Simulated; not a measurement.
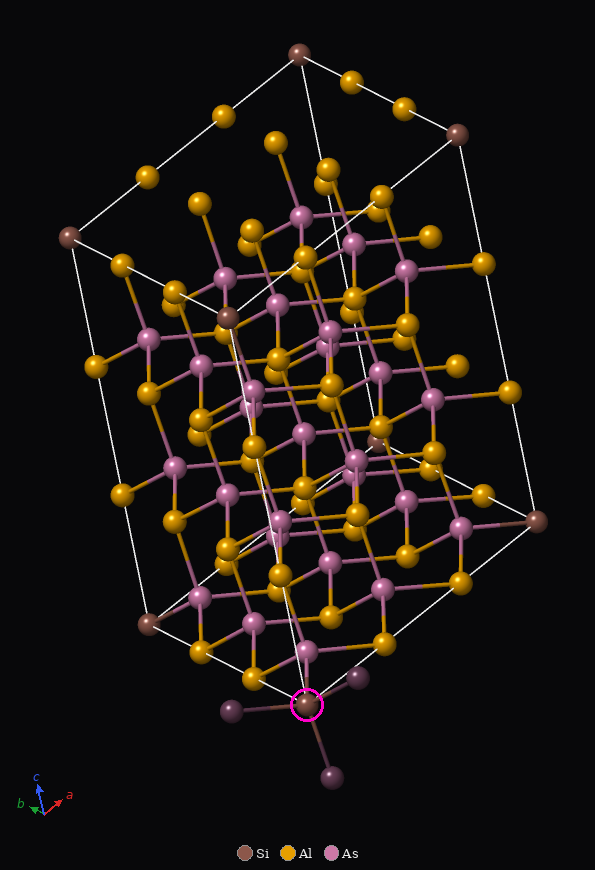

An orthographic ball-and-stick view of the structure, slightly off an axis. Thin lines show the simulation cell, with boundary atoms drawn in all their periodic places. The neighbours of the ringed atom that lie outside the box are added in fainter colours.

The box has a = 12.01 Å, b = 12.01 Å, c = 12.01 Å, α = 60.00°, β = 60.00°, γ = 60.00°.

The composition is Al₂₆SiAs₂₇.

> What are the crystal system and the lattice centring?

Face-centred cubic.

> Which atom does the ring mark, and what are its neighbours?

It is the only silicon atom in the cell, bonded to four As in a tetrahedral arrangement at about 2.4 Å.

> Describe the environment of the Al atoms.

Each Al has four As in a tetrahedral arrangement at about 2.4 to 2.5 Å.

> Is the bonded network molecular, chain-like, layered or three-dimensional?

The bonds build a three-dimensional framework.

The initial geometry was a structure as deposited in the Crystallography Open Database, repeated into a supercell with a point defect put in. The atoms were relaxed in a fixed cell with the program, DFT, PBE, plane-wave PAW, scalar-relativistic, frozen cores.

The run behind this (54 atoms in its input) took 3.7 min (wall time) on 4 threads of Intel Xeon Platinum 8259CL (Skylake/Cascade Lake), with a peak memory of 7 GiB. Command: `dft run input.yaml --threads 4 --pin off --max-ram 8192MiB --backend cpu --events-out ev --progress --plain --runs-dir out`. The host was shared, and the program was a development build.
